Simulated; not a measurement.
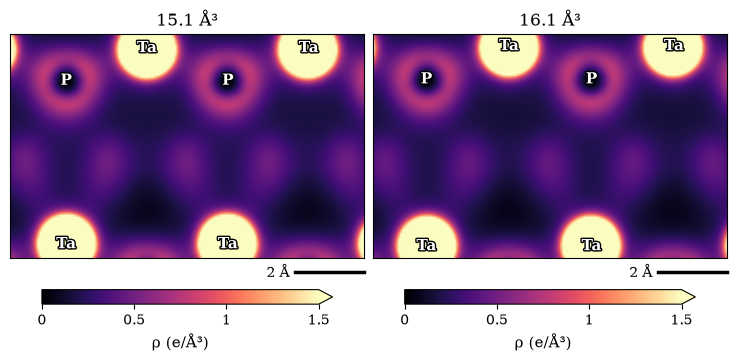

TaP. The valence charge density (pseudo) of cells scaled evenly to different volumes (given per atom above each panel), on the (001) plane of each (indices in the axes of the cell below), at one length scale and on one colour scale.

A structure from a database of computed crystals, not necessarily the ambient phase.

Level of theory: Kohn-Sham DFT of a periodic cell, LDA, built-in PAW.

The density is the valence pseudo-density of a PAW calculation; it isn't the true density close to the nuclei.

The largest cell:

```xyz
4
Lattice="-3.3470 3.3470 0.0000 1.6735 -1.6735 5.7385 0.0000 3.3470 0.0000" Properties=species:S:1:pos:R:3 pbc="T T T"
Ta   -1.6735    1.6735    2.8645
Ta   -1.6735    3.3470    5.7337
P     0.0000    0.0000    1.9100
P     0.0000    1.6735    4.7792
```

| volume (Å³/atom) | Ta–P contact in the plane (Å) | ρ at its midpoint (e/Å³) | pressure (GPa) | 
| --- | --- | --- | --- |
| 15.13 | 2.501 | 0.485 | 0.8 | 
| 15.44 | 2.518 | ? | ? | 
| 16.07 | 2.552 | 0.447 | −11.6 | 

**Estimate the missing row, and compare with the calculation.**

Over the known rows ln ρ falls by 1.60 per Å of Ta–P distance (the line through the two), which gives 0.472 e/Å³ at 2.518 Å; the calculation gives 0.472 e/Å³. For the pressure, a straight line in volume between the neighbouring rows gives −3.3 GPa; the calculation gives −3.8, lower because pressure rises ever faster on compression.

Time and hardware: 3 timed runs behind this (LDA single point; inputs of 4 atoms) took 13 to 14 s of wall time each, on one thread of Intel Xeon at 2.3 GHz. Launch command: `dft run input.yaml --threads 1 --pin off --max-ram 3584MiB --backend cpu --events-out ev --progress --plain --runs-dir out`. The hosts were shared, and the program was a development build.
